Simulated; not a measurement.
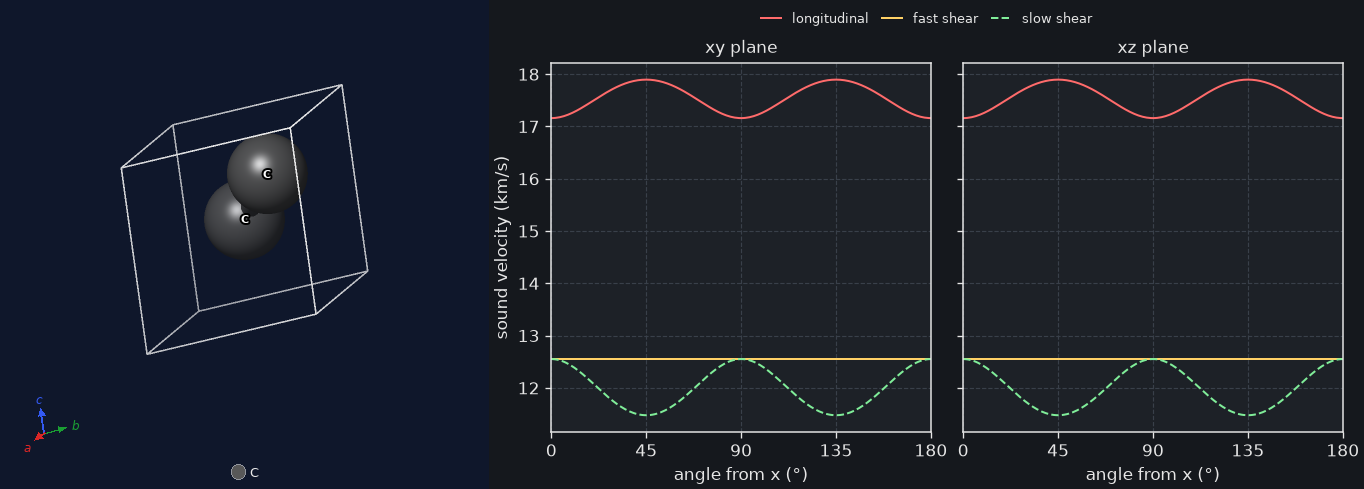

The picture above shows the sound velocities against the direction of travel in the xy and xz planes, from the elastic constants and the density for C, space group Fd-3m (No. 227). The cell is drawn beside the plot.

The given structure:
```yaml
crystal:
  lattice:
    - [0.00000, 1.78337, 1.78337]
    - [1.78337, 0.00000, 1.78337]
    - [1.78337, 1.78337, 0.00000]
  atoms:
    - { symbol: C, position: [0.75000, 0.75000, 0.75000] }
    - { symbol: C, position: [0.50000, 0.50000, 0.50000] }
```

Computed with an electronic-structure code: plane-wave DFT, no spin polarisation; elastic constants in Voigt order on the axes of the given cell. Level: LDA.

```csv
setting,value
k mesh,11×11×11
occupations,fixed
potentials,built-in PAW
wave cutoff,420 eV
density cutoff,1680 eV
program settings,xc grid level 1
```

### How fast does sound travel along the Cartesian axes?

Along x the longitudinal wave runs at 17.16 km/s and the transverse ones at 12.55 and 12.55 km/s, the same along y and z; along x + y they run at 17.90, 12.55 and 11.48 km/s (density 3.52 g/cm³).

Caveats: cell stressed by over 3 GPa; pulay correction over one gpa.

The LDA elastic-constant run behind this (2 atoms in its input) took 4.8 s of wall time on 2 threads of AMD EPYC 7B13 (Zen 3), with a peak memory of 0.35 GiB. The command was `dft run input.yaml --threads 2 --pin off --max-ram 5120MiB --backend cpu --events-out ev --progress --plain --runs-dir out`. The host was shared with other jobs. The program was a development build.
